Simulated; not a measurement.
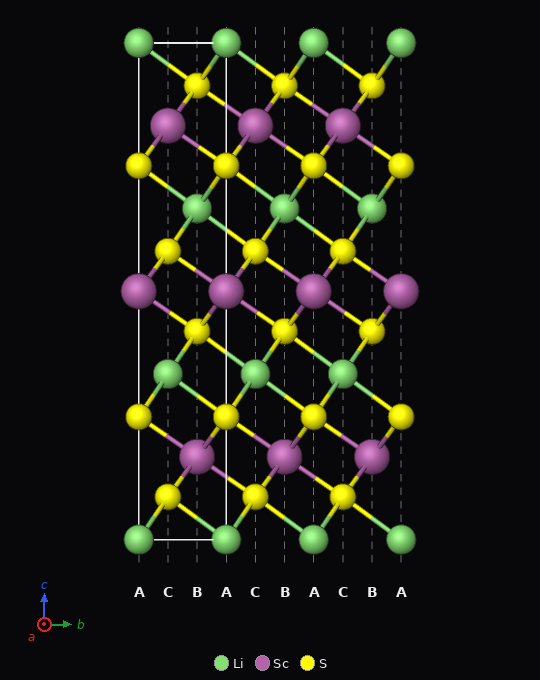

Projection along an edge of the hexagonal mesh, stacking direction c upwards. The dashed lines mark the three columns A (0, 0), B (1/3, 2/3) and C (2/3, 1/3). The sequence starts with the first layer at or above the cell's origin.

The compound is LiScS₂, taken as the input geometry of an electronic-structure calculation (not necessarily at equilibrium).

**Give the sequence of layers in one repeat, with element and column.**

Li(A) – S(C) – Sc(B) – S(A) – Li(C) – S(B) – Sc(A) – S(C) – Li(B) – S(A) – Sc(C) – S(B) (twelve layers in 18.15 Å).

**How are the S layers alone stacked?**

S layers alone: CABCAB, the cubic close-packed type.

**Which positions between or in the S layers do the other atoms fill?**

Sc: three octahedral sites; Li: three octahedral sites in each hexagonal cell.

**What short polytype symbol fits?**

Polytype symbol O3, Delmas's symbol (site of Li and number of slabs in the repeat).

Time and hardware: the r2SCAN single point behind this (4 atoms in its input) took 8.1 s on 2 threads (processor not recorded). The program was a development build.
